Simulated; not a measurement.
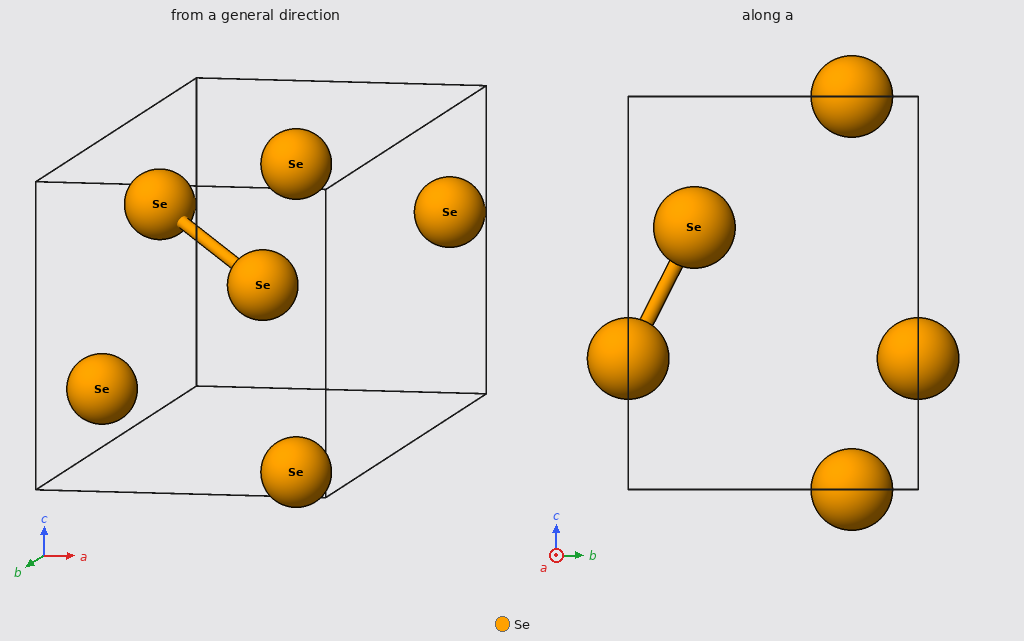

Structure drawing (ball-and-stick), viewed from a general direction and along the a axis. Atoms at the boundary of the conventional unit cell (the box) are drawn once for each face, edge or corner they touch.

Edges and angles: a = 4.29 Å, b = 4.29 Å, c = 5.04 Å, α = 90.00°, β = 90.00°, γ = 120.00°.

Sticks mark Se–Se up to 2.78 Å (cut-off distances).

> What is the cell content?

3 (selenium), counting shared atoms by their share.

> State the space group and its number.

P3_121 (No. 152), with Se on 3a.

> What is the topology of the bonding, in broad terms?

The bonds build Se chains along [001].

It goes back to a structure listed in the Materials Project. Earlier steps of the study may have refined or changed the cell and positions. A calculation with the program used it as input.
